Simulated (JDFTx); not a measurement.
## Energy of ZrS2 along an even scaling of the cell

System: ZrS2 (3 atoms in the cell).
Method: Kohn-Sham DFT of a periodic cell, PBE, PseudoDojo-SR-PBE-0.5-standard, no spin polarisation (JDFTx 1.7.0 (patched build)).

The 7 runs differ only in the geometry, by an even scaling of the cell at fixed fractional positions. The structure derives from a Materials Project entry.

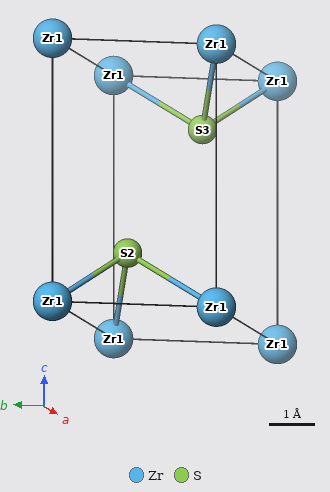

Figure 1. The structure of run 4 (ball-and-stick view of the cell of the calculation, seen at an oblique angle; atoms are numbered from 1 in the order of the input).

### Input of run 4
```
lattice \
    6.9757020403    -3.4878510202     0.0000000000 \
    0.0000000000     6.0411351761     0.0000000000 \
    0.0000000000     0.0000000000    11.4159810467
coords-type Lattice
ion Zr     0.0000000000     0.0000000000     0.0000000000 1
ion S      0.3333333333     0.6666666667     0.2379099700 1
ion S      0.6666666667     0.3333333333     0.7620900300 1

ion-species pseudo/Zr.upf
ion-species pseudo/S.upf
elec-cutoff 33 264
elec-ex-corr gga-PBE
kpoint-folding 8 8 5
elec-smearing Fermi 0.0018374661
elec-n-bands 18
electronic-SCF nIterations 100 energyDiffThreshold 1e-09
electronic-minimize nIterations 30 energyDiffThreshold 1e-7
forces-output-coords Cartesian

dump-name run.$VAR
dump End Ecomponents EigStats BandEigs Kpoints Forces Stress ElecDensity Dtot KEdensity
```

Command:
```bash
jdftx -c 1 -i ZrS2.in -o ZrS2.out
```

Run 3 differs from it as follows:
```diff
-    6.9757020403    -3.4878510202     0.0000000000 \
-    0.0000000000     6.0411351761     0.0000000000 \
-    0.0000000000     0.0000000000    11.4159810467
+    6.9288838375    -3.4644419188     0.0000000000 \
+    0.0000000000     6.0005894231     0.0000000000 \
+    0.0000000000     0.0000000000    11.3393614155
```

### Results, with one run withheld

| run | volume per atom (Å³) | free energy per atom, from the lowest run given (meV) | pressure (GPa) | gap on the mesh (eV) |
| --- | --- | --- | --- | --- |
| 1 | 22.337 | 31.27 | 6.81 | 1.01 |
| 2 | 22.813 | 14.54 | 4.50 | 1.03 |
| 3 | 23.288 | ? | ? | ? |
| 4 | 23.763 | 0.00 | 0.52 | 1.05 |
| 5 | 24.238 | 1.00 | −1.19 | 1.06 |
| 6 | 24.714 | 6.82 | −2.73 | 1.07 |
| 7 | 25.189 | 16.99 | −4.12 | 1.07 |

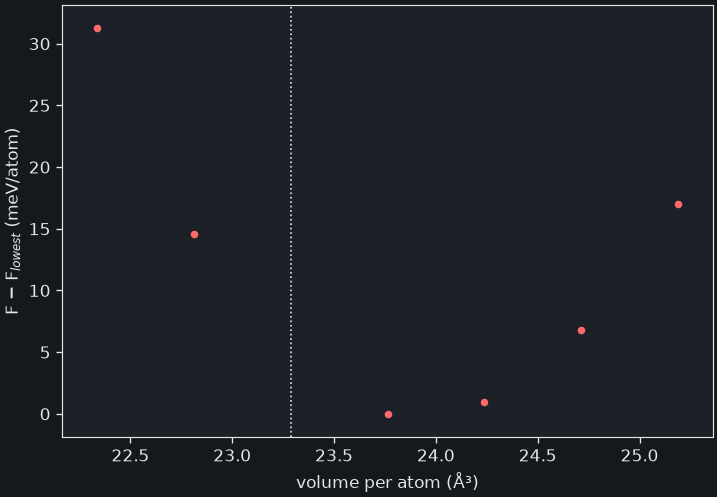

Figure 2. Free energy per atom of the runs given; the dotted line marks run 3.

Fit the runs given and predict run 3.

A cubic polynomial in V^(−2/3) (the Birch–Murnaghan form), fitted to the 6 runs given, misses them by at most 0.01 meV per atom. With x = V^(−2/3) − 0.12084 Å⁻², it reads F = −0.11397 + 686.66 x + 1.0117e+06 x² − 22100 x³ (meV per atom). At run 3 it gives 4.33 meV per atom, and the run itself gives 4.32. The slope of the fit gives a pressure −dF/dV of 2.42 GPa there, and the run prints 2.41 GPa. The fit has its minimum at 23.906 Å³ per atom, where V d²F/dV² gives 87.5 GPa. Cell shape and fractional positions are held, so this is the stiffness under even scaling; the relaxed bulk modulus wasn't computed and can be far lower in a crystal of layers, chains or molecules like this one. The gap on the mesh goes, without turning, from 1.01 eV in run 1 to 1.07 eV in run 7; run 3 has 1.04 eV. These are gaps of this functional on this mesh, which can miss the band edges; they aren't the measured gap.

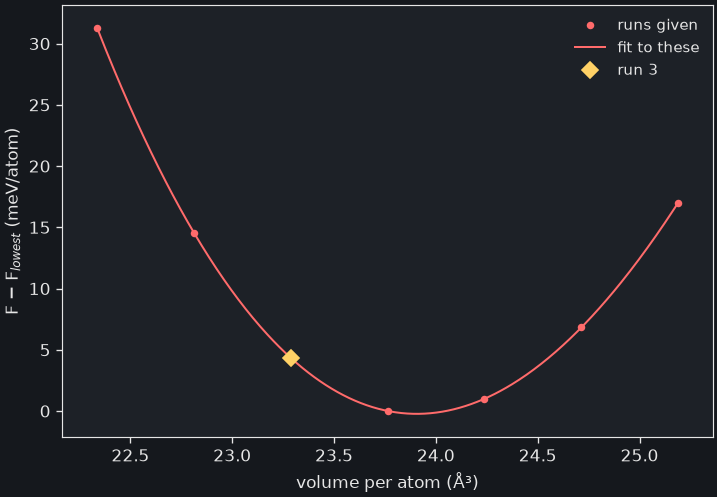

Figure 3. The fit and the withheld run.

### Some lines of the output (run 3)
```
[...]
unit cell volume = 471.461
     Etot =      -68.0588192555308638
        F =      -68.0588193228581275
	HOMO-LUMO gap: +0.038210
	Optical gap  : +0.060473 at state 0 ( [ +0.000000 +0.000000 +0.000000 ] spin 0 )
```

Time and hardware: 7 timed runs behind this (PBE equation of state; inputs of 3 atoms) took 2.6 to 4 min of wall time each (median 3.1 min), on one thread of Arm Neoverse V1. The hosts were shared with other jobs, which can slow a run.
